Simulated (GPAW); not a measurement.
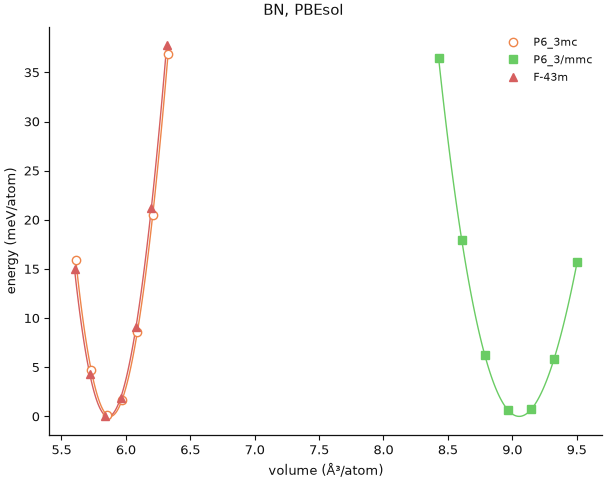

Energy against volume, with one curve for each structure, for BN. Each energy curve has its own zero, so the curves don't rank the structures.

Settings that differ: P6_3mc: k mesh 12×12×6; P6_3/mmc: k mesh 12×12×4; F-43m: k mesh 13×13×13.

The fitted equilibrium volumes, smallest first, are F-43m 5.862, P6_3mc 5.879, P6_3/mmc 9.054 Å³/atom. The fitted bulk moduli, smallest first, are P6_3/mmc 242.3, F-43m 385.8, P6_3mc 387.8 GPa.

Method: PAW DFT in plane waves, on a grid or in atomic orbitals, no spin polarisation; energies at scaled volumes of the given cell, shape and fractions fixed, counted from the fit's minimum, third-order Birch-Murnaghan fit (GPAW 26.7.0). Level: PBEsol.

occupations Fermi–Dirac; smearing width 0.05 eV; potentials PAW data sets made by gpaw setup for the functional; wave cutoff 800 eV.

Caveats: the atomic fractions, and in a volume scan the shape, are frozen while scaling, which makes layered, chain and framework solids too stiff.

Time and hardware: 3 timed runs behind this (PBEsol equation of state; inputs of 2 to 4 atoms) took 58 s to 5.4 min of wall time each, on one thread of various Arm Neoverse and Intel Xeon processors. The hosts were shared with other jobs, which can slow a run.
